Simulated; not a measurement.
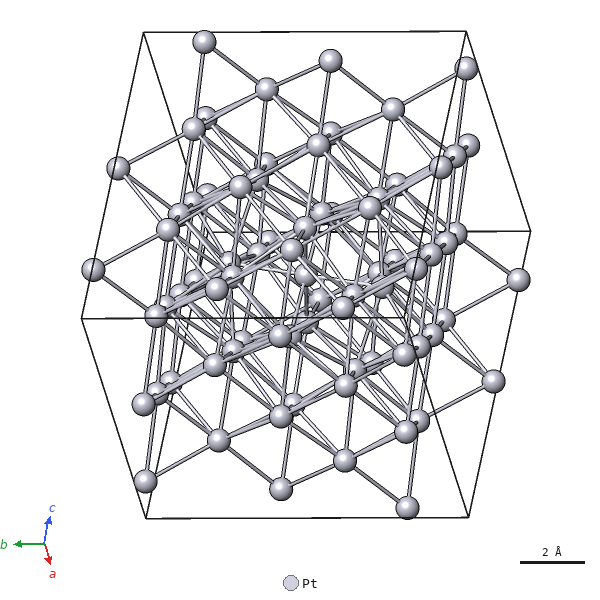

Ball-and-stick drawing of the structure, looking from a general direction. Lines trace the edges of the supercell. The host is Pt, in a cell of 62 sites, and the cell is neutral.

What defect is present?

Answer. An interstitial platinum atom. It is bonded to six Pt in an octahedral arrangement at about 2.4 Å.

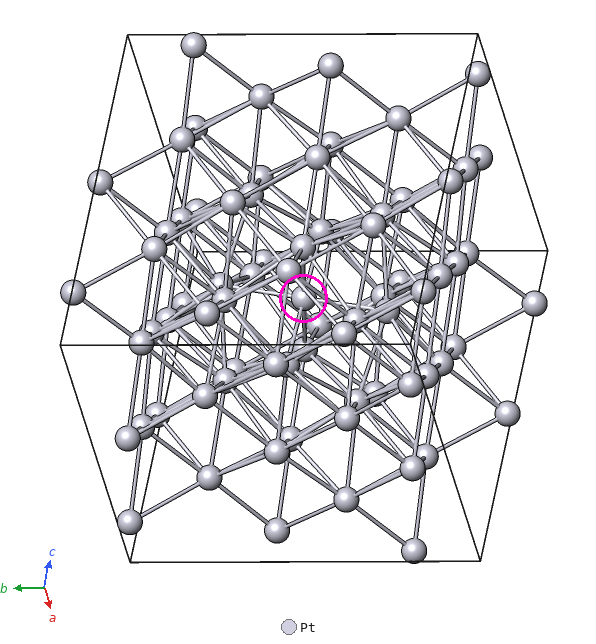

The same cell with a ring at the defect's site.

The atoms were relaxed in the host's cell with the program, DFT PBE, scalar-relativistic, plane waves, PAW.

The PBE relaxation behind this needed 28 min of wall time on 8 threads of Intel Xeon Platinum 8175M (Skylake/Cascade Lake). Shared machine; development build.
